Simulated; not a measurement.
Fermi surface of Hg (space group Cmce, No. 64) from first principles.

The calculation's input:

```yaml
crystal:
  lattice:
    - [2.75922006, -5.76312469, 0.0]
    - [2.75922006, 5.76312469, 0.0]
    - [0.0, 0.0, 3.38924482]
  atoms:
    - { symbol: Hg, position: [0.86916554, 0.13083446, 0.00074971] }
    - { symbol: Hg, position: [0.36916554, 0.63083446, 0.49925029] }
    - { symbol: Hg, position: [0.63083446, 0.36916554, 0.50074971] }
    - { symbol: Hg, position: [0.13083446, 0.86916554, 0.99925029] }
basis:
  ecutwfc: 420
kpoints:
  mp_grid: { grid: [8, 8, 12] }
hamiltonian:
  xc: pbe
scf:
  occupations: { method: gaussian, width: 0.05 }
output:
  forces: true
  eigenvalues: true
  eigenstates:
    nscf_kmesh: { grid: [16, 16, 24] }
    top_band: c6
    de_dk: true
    localisation: false
  stress: true
checkpoint:
  write: ck
  compress: false
  write_wavefunctions: false
  write_every: 100000
```

Run with:

```sh
dft run input.yaml --threads 1 --pin off --max-ram 3072MiB --backend cpu --events-out ev --progress --plain --runs-dir out
```

The program printed:

```
Warning: RAYON_NUM_THREADS=1 ignored (pool sized by the plan → 1); use --threads N
Engine: dft, aarch64-unknown-linux-gnu
Pseudopotentials: kind: paw
Pseudopotential: Hg, paw, valence charge 20, recommended cutoff 420 eV (normal), Hg.paw
Functional definition: PBE
  parameter kappa = 0.804
  parameter beta = 0.06672455060314922
  exchange = pbe_x(kappa = kappa, mu = beta*pi^2/3)
  correlation = pbe_c(beta = beta)
Crystal: 4 atoms, lattice volume = 107.790 Å³
Basis set: ecut = 420 eV, 2105 PW (Γ), exchange–correlation on 90×90×48 points (8 copies of the dense FFT grid, shifted against one another)
Bands: 48, of which v1, the nominal top of the filled ones, is band 40 counted from 1 (39 counted from 0)
Symmetry: 8 space group operations
Space group: Cmce (ITA 64), of the structure as read, at distance tolerance 4.8e-5 Å
k-points: 147 of 768
Non-local potential: Hg, projectors of the file, l = 0: 3, l = 1: 2, l = 2: 2, l = 3: 1
PAW form: soft (Blöchl's): semilocal exchange-correlation on the pseudo side does not see the compensation charge
PAW one-centre angular grid: Hg, 590 points (default); XC on 64 Gauss nodes
Initial density: superposition of atomic densities (neutral atoms: chi_scale 0, normalization atom), corrected by the library's trained network
Initial wavefunctions: pseudopotential atomic-orbital guess
Functional: x = pbe(κ = 0.804, μ = 0.2195149727645171), c = pbe(β = 0.06672455060314922)
SCF iter   1: F=—  HF=-55253.753473 eV  |F-HF|=—  |Δ(HF+E_count)|=         —  Δρ=1.43e-3  dr2=8.97e-3  ethr=1.77e-3  ⟨swp⟩=6.5  Hψ=24711  notcnv=0  defer=28
SCF iter   2: F=—  HF=-55253.756858 eV  |F-HF|=—  |Δ(HF+E_count)|=   3.38e-3  Δρ=1.94e-3  dr2=1.29e-2  ethr=1.12e-5  ⟨swp⟩=2.0  Hψ=12503  notcnv=0  defer=401
SCF iter   3: F=—  HF=-55253.754087 eV  |F-HF|=—  |Δ(HF+E_count)|=   2.77e-3  Δρ=4.36e-4  dr2=5.54e-4  ethr=1.12e-5  ⟨swp⟩=2.0  Hψ=10577  notcnv=0  defer=401
SCF iter   4: F=—  HF=-55253.753962 eV  |F-HF|=—  |Δ(HF+E_count)|=   1.25e-4  Δρ=4.42e-5  dr2=5.18e-6  ethr=6.93e-7  ⟨swp⟩=2.0  Hψ=10628  notcnv=0  defer=401
SCF iter   5: F=—  HF=-55253.753961 eV  |F-HF|=—  |Δ(HF+E_count)|=   8.06e-7  Δρ=1.56e-5  dr2=2.34e-7  ethr=6.48e-9  ⟨swp⟩=2.0  Hψ=11699  notcnv=0  defer=401
SCF iter   6: F=—  HF=-55253.753961 eV  |F-HF|=—  |Δ(HF+E_count)|=   3.97e-9  Δρ=6.89e-6  dr2=4.49e-8  ethr=2.93e-10  ⟨swp⟩=2.0  Hψ=11951  notcnv=0  defer=401
SCF iter   7: F=—  HF=-55253.753961 eV  |F-HF|=—  |Δ(HF+E_count)|=   1.20e-8  Δρ=1.09e-6  dr2=9.05e-10  ethr=5.62e-11  ⟨swp⟩=2.1  Hψ=10121  notcnv=0  defer=401
SCF iter   8: F=—  HF=-55253.753961 eV  |F-HF|=—  |Δ(HF+E_count)|=  8.00e-10  Δρ=1.71e-7  dr2=2.98e-11  ethr=1.13e-12  ⟨swp⟩=2.0  Hψ=10189  notcnv=0  defer=401
SCF iter   9: F=-55253.753961 eV  HF=-55253.753961 eV  |F-HF|=1.46e-11  |Δ(HF+E_count)|=  2.91e-11  Δρ=4.81e-8  dr2=1.15e-12  ethr=1.00e-12  ⟨swp⟩=10.0  Hψ=35161  notcnv=0
SCF 1 converged in 9 iterations: F = -55253.753961 eV  dr2 = 1.15e-12
  greatest PAW one-centre occupation: 1.000 electrons in one spin orbital (limit 2), on the Hg atom at site 3 (counted from 0), in its partial waves of l = 0
NSCF: frozen V_eff on 949 k-points
SCF converged after 9 iterations
Free energy (F): -55253.753961 eV
Harris-Foulkes:  -55253.753961 eV  (|F-HF|=1.46e-11)
Internal energy: -55253.752473 eV  (E = F + TS)
E sigma→0 (E₀):  -55253.753217 eV
Entropy (-TS):   -0.001488 eV (-0.372 meV/atom)
Fermi energy:    12.402791 eV
--- Per-component energies (eV) ---
  E_band       = -1722.736034
  E_kinetic    = 2418.305374
  E_local      = -10946.625379  (includes V_loc(G=0)·N_el)
  E_nonlocal   = 289.783392
  E_hartree    = 4669.453263
  E_xc         = -882.254352
  E_vxc        = -1049.605263  (∫ρ·V_xc dr)
  E_paw        = -39780.717546  (= ΣΔE_a)
  E_vpaw       = -1773.504442  (= ΣTr[D̂ρ^β])
  E_aug_tail   = 0.003715  (compensation charges beyond the density's cutoff)
  E_ewald      = -11021.700941
  E_smearing   = -0.001488  (= −TS)
  E_closure    = 0.000000  (closes the sum)
  Σ components = -55253.753961   (vs F -55253.753961, Δ=0.00e0)
--- Forces (eV/Å), atoms counted from 1 ---
  atom   1  Hg     0.00000000     0.00101698    -0.00115662
  atom   2  Hg     0.00000000     0.00101698     0.00115662
  atom   3  Hg     0.00000000    -0.00101698    -0.00115662
  atom   4  Hg     0.00000000    -0.00101698     0.00115662
  max |Σ_I F_I| component: 2.17e-19 eV/Å
--- Stress (GPa, compression-positive) ---
        0.834376       0.000000       0.000000
        0.000000       1.572422       0.000000
        0.000000       0.000000       1.280892
  P = ⅓ Tr σ = 1.2292 GPa (12.292 kbar)
--- Band table (eV; the first three rows and the last of 147) ---
  k-point 0: bands = ["-102.1602", "-102.1593", "-102.1592", "-102.1590", "-50.6281", "-50.6167", "-50.6167", "-50.6130", "-50.6029", "-50.6028", "-50.5970", "-50.5938", "-50.5935", "-50.5926", "-50.5914", "-50.5912", "4.2747", "4.9769", "5.0482", "5.0981", "5.2081", "5.4847", "5.5743", "5.5799", "5.5928", "5.6431", "5.8925", "5.9158", "5.9581", "6.1246", "6.1411", "6.3685", "6.4118", "6.5500", "6.5958", "6.7106", "6.7966", "10.0985", "11.0666", "11.0915", "11.2719", "12.6643", "13.1443", "18.6925", "21.4756", "21.6235", "22.7830", "23.6593"]
  k-point 1: bands = ["-102.1602", "-102.1593", "-102.1592", "-102.1590", "-50.6278", "-50.6162", "-50.6162", "-50.6133", "-50.6030", "-50.6029", "-50.5973", "-50.5947", "-50.5942", "-50.5921", "-50.5920", "-50.5918", "4.3752", "5.0294", "5.1117", "5.1153", "5.2677", "5.5001", "5.5442", "5.5694", "5.5826", "5.6298", "5.9303", "5.9420", "5.9875", "6.1230", "6.1271", "6.3033", "6.3530", "6.5374", "6.6339", "6.6511", "6.7287", "10.1418", "11.1482", "11.2365", "11.2933", "12.8412", "13.3088", "17.7920", "21.5362", "21.7753", "22.1340", "23.7196"]
  k-point 2: bands = ["-102.1601", "-102.1592", "-102.1592", "-102.1589", "-50.6270", "-50.6150", "-50.6148", "-50.6143", "-50.6038", "-50.6031", "-50.5979", "-50.5971", "-50.5952", "-50.5941", "-50.5929", "-50.5920", "4.6511", "5.1622", "5.1733", "5.2787", "5.4274", "5.4521", "5.5426", "5.5429", "5.5959", "5.6046", "5.9829", "6.0509", "6.0689", "6.1034", "6.1172", "6.1443", "6.2457", "6.4976", "6.4998", "6.5556", "6.6886", "10.2810", "11.3237", "11.3387", "11.7104", "13.3417", "13.7775", "16.2284", "20.0917", "21.2643", "21.8741", "22.2217"]
  k-point 146: bands = ["-102.1596", "-102.1596", "-102.1590", "-102.1590", "-50.6207", "-50.6207", "-50.6063", "-50.6063", "-50.6051", "-50.6051", "-50.6046", "-50.6046", "-50.6029", "-50.6029", "-50.5955", "-50.5955", "5.0904", "5.0904", "5.4973", "5.4973", "5.6178", "5.6178", "5.7304", "5.7304", "5.7607", "5.7607", "5.7674", "5.7674", "6.0606", "6.0606", "6.2578", "6.2578", "6.3691", "6.3691", "6.7483", "6.7483", "9.8086", "9.8086", "9.8451", "9.8451", "14.1350", "14.1350", "16.2164", "16.2164", "18.2073", "18.2073", "19.0312", "19.0312"]
--- Fermi surface from the table of eigenstates, both spin states counted (twice the sheets' area in a run without spin) ---
  How far the three rows differ hints at the mesh's error and does not bound it.
  reading                E - E_F (eV)   area (Å⁻²)  resistivity times mean free path along x, y, z (Ω·m²), under one mean free path over the surface
  by tetrahedra               -0.0291       15.392  2.1512e-15  1.6475e-15  2.2799e-15
  by the states' slopes       -0.0419       17.355  1.8409e-15  1.5007e-15  2.0265e-15
  on every second point       -0.0159       12.598  2.6181e-15  1.9785e-15  2.8664e-15
```

Method: DFT PBE, scalar-relativistic, plane waves, PAW; levels and slopes on a dense k mesh at the converged density. No spin polarisation. The levels come from a k mesh of 16×16×24 points. Cell and positions as given, without relaxation. The cell comes from a database of computed structures, not from a measurement.

Three bands cross the Fermi level; this is a three-dimensional metal. The density of states at the Fermi level is 1.0 states/eV per primitive cell. The intraband plasma frequencies along the cartesian axes x, y and z of the cell as given are 4.8, 5.6 and 4.4 eV.

Band 40: one hole pocket in a ring or shell around Y (11 % of the zone) and two hole pockets on the Γ–Z line, no more than about three mesh steps wide (each 0.16 % of the zone); mean Fermi speed 9.5 × 10⁵ m/s.
Band 41: one electron pocket centred at Γ (6.1 % of the zone) and two electron pockets on the Z–A₀ line (each 2.1 % of the zone); mean Fermi speed 11 × 10⁵ m/s.
Band 42: two electron pockets on the Z–A₀ line (each 0.53 % of the zone) and specks under 0.04 % of the zone, which the mesh doesn't resolve and which may come from the interpolation; mean Fermi speed 12 × 10⁵ m/s.
A pocket cut by a face of the zone is counted once with the part on the opposite face.

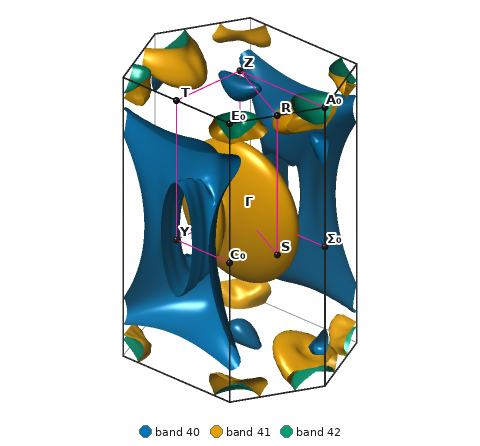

Each colour is one band. The brighter face of a sheet looks towards empty states.

Spin-orbit coupling is left out; with Hg it can split, shift or remove sheets. Necks and pockets thinner than about two mesh steps aren't resolved, so separate pockets may in truth be joined.

Cost: 4.2 min on 1 thread of Arm Neoverse V1, with other jobs on the host, peak memory 2 GiB.
